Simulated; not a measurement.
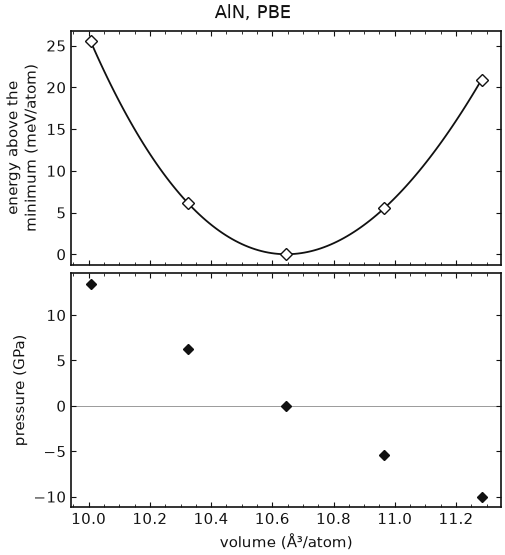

Calculation: third-order Birch-Murnaghan fit to density functional energies at scaled volumes of the given relaxed cell, shape and atoms relaxed at each volume (as far as symmetry leaves them free); energies count from the fitted minimum; plane waves with PAW datasets, Γ-centred k mesh. Level: PBE, no spin polarisation.

wave cutoff 420 eV; k mesh 12×12×6; occupations Gaussian; smearing width 0.02 eV.

Cell as given: a = 3.130 Å, b = 3.130 Å, c = 5.018 Å, α = 90.00°, β = 90.00°, γ = 120.00°; 4 atoms.

Energy above the minimum and pressure against volume for AlN, space group P6_3mc (No. 186).

A third-order Birch–Murnaghan fit gives V0 = 10.65 Å³/atom, B0 = 193 GPa and B′ = 3.9. The energy above the minimum is 25.5 meV/atom at volume 10.007 Å³/atom and 20.9 meV/atom at 11.284 Å³/atom; the lowest computed point is at volume 10.645 Å³/atom (0.0 meV/atom), and no other minimum shows. The pressure falls from 13.43 GPa at volume 10.007 Å³/atom to −10.02 GPa at 11.284 Å³/atom, and changes sign near 10.64 Å³/atom.

Wall times with 4 atoms in the input, where recorded: PBE fixed-volume relaxation (4 runs), 8 to 13 s each; PBE cell relaxation, 22 s. They ran on one thread of Arm Neoverse V2. Each time covers all that its run computed. The hosts were shared, so the times are rough. The program was a development build.
